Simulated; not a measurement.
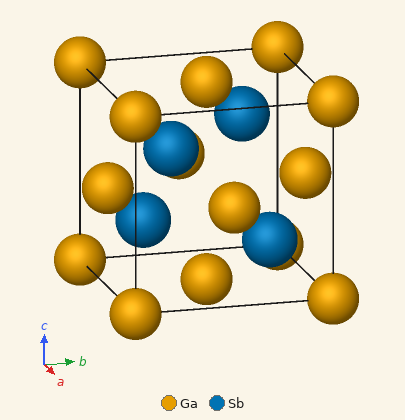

Spheres-only model, viewed slightly off an axis. Thin lines show the conventional unit cell, with boundary atoms drawn in all their periodic places.

Lattice: a = 5.651 Å, b = 5.651 Å, c = 5.651 Å, α = 90.00°, β = 90.00°, γ = 90.00°.

The composition is GaSb.

What lattice type does the structure have?

Face-centred cubic.

What space-group symmetry does the structure have?

F-43m (No. 216), with Ga on 4a and Sb on 4c.

Which prototype does it follow?

Zinc blende (sphalerite type).

The structure was taken from a structure listed in the Materials Project. It was relaxed with DFT PBE, scalar-relativistic, plane waves, PAW under a constraint or pressure on the cell, so some stress remains.

At this level of theory the cell isn't at rest (compressed, at 25 GPa), so its distances can differ from those at equilibrium, the more so the softer the solid.

The run behind this (2 atoms in its input) took 47 s (wall time) on one thread of Intel Xeon Platinum 8259CL (Skylake/Cascade Lake), with a peak memory of 0.44 GiB. The host was shared, so the time is rough. The program was a development build.
